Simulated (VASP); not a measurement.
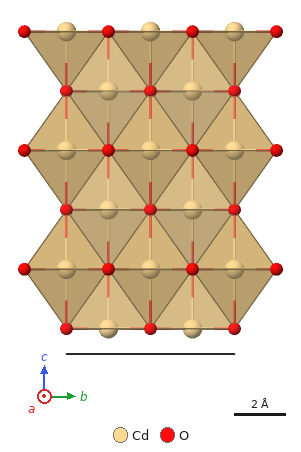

This is the input geometry for a relaxation of a slab of composition CdO. A polyhedral model of the 2 × 2 repeat of the cell, outlined in the plane, without the vacuum, seen along the a axis.

The run lets the atoms move in a fixed cell.

Level of theory: Kohn-Sham DFT of a periodic cell, PBEsol, VASP PAW PBE potentials, recommended in VASP 6.6.1.

Input
```
SYSTEM = CdO
PREC     = Accurate       ! precision mode
ENCUT    = 520            ! plane-wave cutoff, eV
EDIFF    = 1E-7           ! SCF threshold, eV
ISMEAR   = 1              ! smearing method
SIGMA    = 0.1            ! smearing width, eV
LREAL    = .False.        ! projectors in reciprocal space
LASPH    = .True.         ! aspherical terms in the spheres
NELM     = 80             ! most SCF steps
ALGO     = Normal         ! electronic algorithm
ISIF     = 2              ! what is computed and relaxed
LWAVE    = .False.        ! write WAVECAR
LCHARG   = .False.        ! write CHGCAR
LDIPOL   = .True.       
IDIPOL   = 3            
DIPOL    = 0.5 0.5 0.500
GGA      = PS             ! functional
IBRION   = 2              ! ionic algorithm
NSW      = 100            ! ionic steps
EDIFFG   = -0.015         ! ionic threshold
KPAR     = 8
```

Launched with:
```bash
cat potpaw_PBE.64/Cd/POTCAR potpaw_PBE.64/O/POTCAR > POTCAR
mpirun -np 8 vasp_std > vasp.out
```

The structure:
```
Cd O
1.0
     3.32269    0.00000    0.00000
     0.00000    3.32269    0.00000
     0.00000    0.00000   27.74750
Cd O
6 6
Cartesian
  1.6613 1.6613 8.0000
  0.0000 0.0000 10.3495
  1.6613 1.6613 12.6990
  0.0000 0.0000 15.0485
  1.6613 1.6613 17.3980
  0.0000 0.0000 19.7475
  0.0000 0.0000 8.0000
  1.6613 1.6613 10.3495
  0.0000 0.0000 12.6990
  1.6613 1.6613 15.0485
  0.0000 0.0000 17.3980
  1.6613 1.6613 19.7475
```

Question: Predict the outcome.

Answer: The largest moves relative to the structure's centre, 0.028 Å, are those of O atoms. By element the largest moves are O 0.028 Å, Cd 0.019 Å. The cell doesn't change. Some distances before and after: Cd–O 2.349 → 2.343 Å. After 9 geometry steps the energy has fallen by 3.4 meV per cell of the calculation. The largest force component goes from 0.094 to 0.006 eV/Å.

Timing: the PBEsol relaxation behind this (12 atoms in its input) needed 10 min on 8 MPI ranks of Intel Xeon Platinum 8488C (Sapphire Rapids). The host was shared with other jobs, which can slow a run.
